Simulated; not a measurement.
System: CaF₂, space group Fm-3m (No. 225).

Input of the run:
```
crystal:
  lattice:
    - [0.0, 2.731, 2.731]
    - [2.731, 0.0, 2.731]
    - [2.731, 2.731, 0.0]
  atoms:
    - { symbol: Ca, position: [0.0, 0.0, 0.0] }
    - { symbol: F, position: [0.75, 0.75, 0.75] }
    - { symbol: F, position: [0.25, 0.25, 0.25] }
hamiltonian:
  xc: pbesol
  pseudopotentials: { kind: paw }
kpoints:
  mp_grid: { grid: [8, 8, 8] }
scf:
  occupations: { method: fixed }
output:
  eigenvalues: true
dielectric:
  method: response
```

Run as:
```bash
dft run input.yaml --threads 2 --pin off --max-ram 5632MiB --backend cpu --events-out ev --progress --plain --runs-dir out
```

Calculation: Born effective charges by linear response at the zone centre, in units of the proton charge, Cartesian axes of the given cell; plane-wave DFT, no spin polarisation. Level: PBEsol.

k mesh 8×8×8; occupations fixed; potentials built-in PAW; wave cutoff 420 eV; density cutoff 1680 eV; program settings xc grid level 2, xc grid task field_response.

Describe the result: the mean Born effective charge of each atom. The cases: Ca; F 1; F 2.

The largest in size is that of Ca, 2.37 e, and the charges add up to 0.00 e. The charges are isotropic.

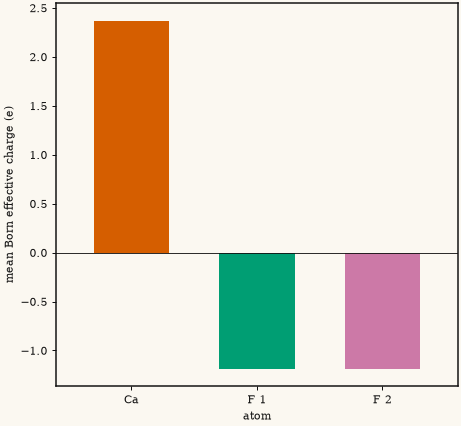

Timing: the run behind this (3 atoms in its input) took 6.6 s on 2 threads of Arm Neoverse V1, with a peak memory of 0.38 GiB. The host was shared with other jobs. The program was a development build.
